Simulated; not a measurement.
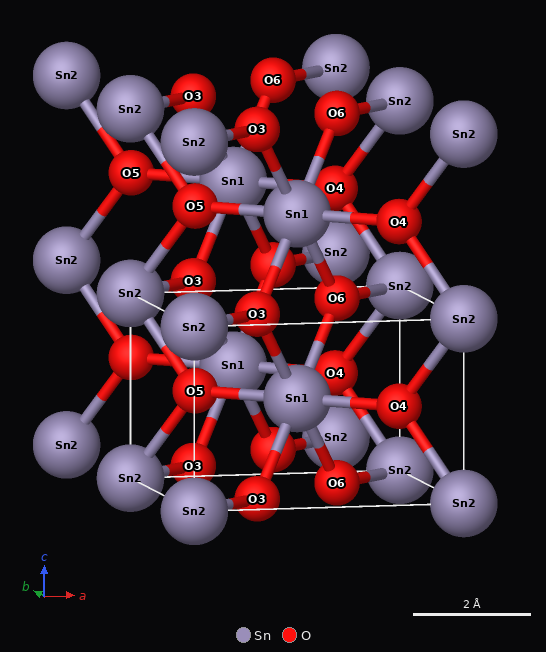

This is crystalline SnO2 (built on the database structure type) at its r2SCAN-relaxed geometry. Style: ball-and-stick. Shown: the cell of the calculation, repeated 1 × 2 × 2 with one cell outlined, slightly off an axis.

These are results of an electronic-structure code, DFT, r2SCAN, plane waves, PAW, not measurements. Set-up: plane-wave cutoff 500 eV; k-point mesh 6 × 6 × 8; occupations fixed; no spin polarisation.

Now this is done to it. The cell is strained by +5.8 % along a and none across it (volume +5.8 %). The atoms were relaxed with r2SCAN under that strain, and this is a single point on that geometry.

**Predict the response.**

Near-neighbour distances before and after: O–Sn 2.064 → 2.083 to 2.132 Å. The space group (tolerance 0.01 Å) goes from P4_2/mnm (No. 136) to Pnnm (No. 58). It costs 29.7 meV per atom. Pressure: 0.0 GPa before, −9.3 GPa after. The principal stresses (compression positive) are −7.4 GPa along c, −7.8 GPa along b, −12.9 GPa along a. The forces stay under 0.01 eV/Å.

The changed structure in the same view:

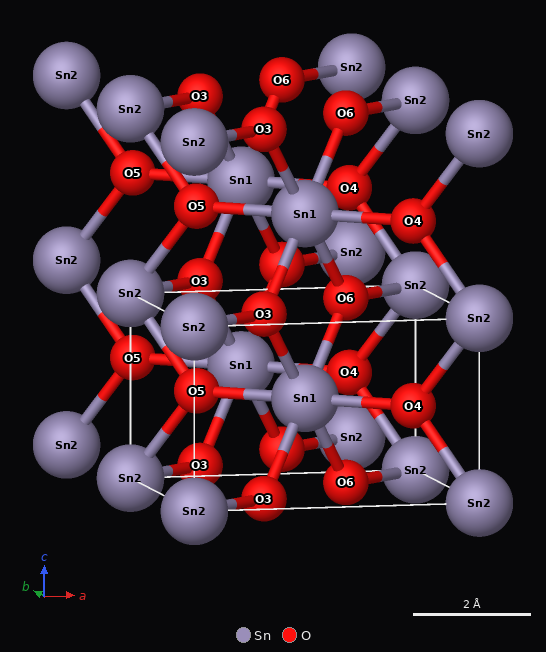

Of two timed runs behind this (r2SCAN single point; inputs of 6 atoms), the shorter needed 8.4 s of wall time and the longer 9.5 s, on 4 threads of Arm Neoverse V2. Launch command: `dft run input.yaml --threads 4 --pin off --max-ram 4608MiB --backend cpu --events-out ev --progress --plain --runs-dir out`. The hosts were shared, and the program was a development build.
